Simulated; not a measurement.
Start from this file.

```
CELL_PARAMETERS angstrom
2.87085 0.00000 0.00000
0.00000 2.87085 0.00000
0.00000 0.00000 4.51675
ATOMIC_POSITIONS crystal
W 0.00000 0.00000 0.00000
W 0.50000 0.50000 0.50000
```

Question: Characterise the structure given above.

Answer: The element is tungsten. Its lattice is body-centred tetragonal, its space group I4/mmm (No. 139). The cell holds two atoms. The coordination shell of W holds twelve W in a cuboctahedral arrangement at 2.87 to 3.04 Å. The bonds build a three-dimensional framework.

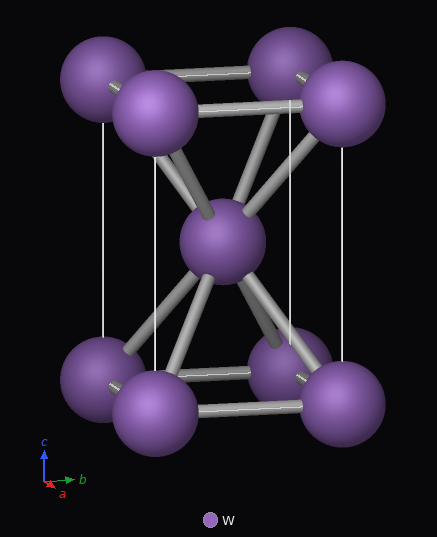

The figure gives a ball-and-stick picture of the atoms, viewed slightly off an axis. The lines enclose the conventional unit cell; boundary atoms appear with their images.

It goes back to a structure as deposited in the Crystallography Open Database. The cell was then strained or its atoms displaced on purpose. It was run through an electronic-structure code as a DFT input.

At this level of theory the cell isn't at rest (stretched, at -38 GPa), so its distances can differ from those at equilibrium, the more so the softer the solid.

Cost: the LDA single point behind this took 6.1 s of wall time on one thread (processor not recorded). Launch command: `dft run input.yaml --threads 1 --pin off --max-ram 1228MiB --backend cpu --events-out ev --progress --plain --runs-dir out`. The program was a development build.
